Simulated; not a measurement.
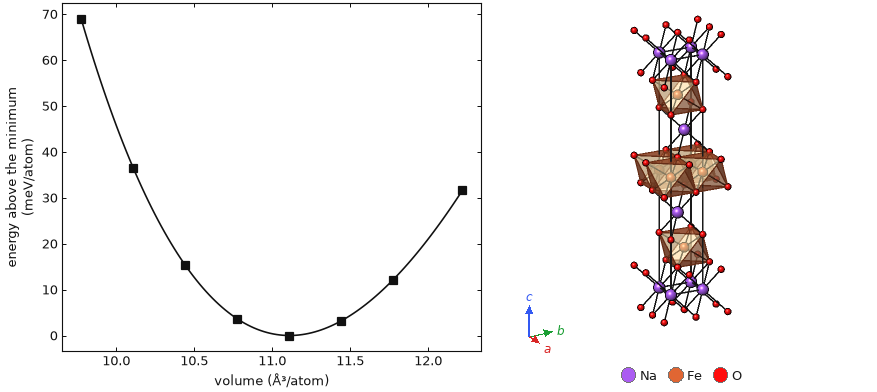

The figure shows the energy above the minimum against volume for NaFeO₂, space group R-3m (No. 166). The conventional cell is drawn beside the plot.

Structure:
```xyz
4
Lattice="1.5371 0.8874 5.4287 -1.5371 0.8874 5.4287 0.0000 -1.7749 5.4287" Properties=species:S:1:pos:R:3 pbc="T T T"
Na    0.0000    0.0000    0.0000
Fe    0.0000    0.0000    8.1431
O     0.0000    0.0000   12.4731
O     0.0000    0.0000    3.8131
```

Method: third-order Birch-Murnaghan fit to density functional energies at scaled volumes of the given relaxed cell, shape and atoms relaxed at each volume (as far as symmetry leaves them free); energies count from the fitted minimum; plane waves with PAW datasets, Γ-centred k mesh. Level: PBE+U, collinear spin. Hubbard U_eff: Fe d 5.3 eV. The state reached is ferromagnetic.

```json
{"setting": "wave cutoff", "value": "420 eV"}
{"setting": "k mesh", "value": "12×12×12"}
{"setting": "occupations", "value": "Gaussian"}
{"setting": "smearing width", "value": "0.02 eV"}
```

From this curve and the settings, what does the calculation give for the pressure, largest moment and gap on the k mesh at the same points?

The pressure falls from 18.62 GPa at volume 9.775 Å³/atom to −8.37 GPa at 12.219 Å³/atom, and changes sign near 11.11 Å³/atom. The largest moment rises from 3.96 μB at volume 9.775 Å³/atom to 4.03 μB at 12.219 Å³/atom. The gap on the k mesh stays open and runs from 1.730 eV at volume 9.775 Å³/atom to 1.987 eV at 12.219 Å³/atom.

```json
{"volume (Å³/atom)": "9.775", "pressure (GPa)": "18.62", "largest moment (μB)": "3.96", "gap on the k mesh (eV)": "1.730"}
{"volume (Å³/atom)": "10.108", "pressure (GPa)": "12.75", "largest moment (μB)": "3.97", "gap on the k mesh (eV)": "1.794"}
{"volume (Å³/atom)": "10.441", "pressure (GPa)": "7.78", "largest moment (μB)": "3.98", "gap on the k mesh (eV)": "1.850"}
{"volume (Å³/atom)": "10.775", "pressure (GPa)": "3.59", "largest moment (μB)": "3.99", "gap on the k mesh (eV)": "1.895"}
{"volume (Å³/atom)": "11.108", "pressure (GPa)": "0.03", "largest moment (μB)": "4.00", "gap on the k mesh (eV)": "1.932"}
{"volume (Å³/atom)": "11.441", "pressure (GPa)": "-2.98", "largest moment (μB)": "4.01", "gap on the k mesh (eV)": "1.961"}
{"volume (Å³/atom)": "11.774", "pressure (GPa)": "-5.55", "largest moment (μB)": "4.02", "gap on the k mesh (eV)": "1.985"}
{"volume (Å³/atom)": "12.219", "pressure (GPa)": "-8.37", "largest moment (μB)": "4.03", "gap on the k mesh (eV)": "1.987"}
```

Note: another magnetic order may lie lower; given moment on shells; state may not be the lowest.

Wall time of the runs with 4 atoms in the input, where recorded: PBE+U fixed-volume relaxation (7 runs), 1.8 to 2.6 min each; PBE+U cell relaxation, 3.8 min. They ran on one thread of Intel Xeon Platinum 8259CL (Skylake/Cascade Lake). Launch command: `dft run input.yaml --threads 1 --pin off --max-ram 2560MiB --backend cpu --events-out ev --progress --plain --runs-dir out`. Each time covers all that its run computed. The hosts were shared, so the times are rough. The program was a development build.
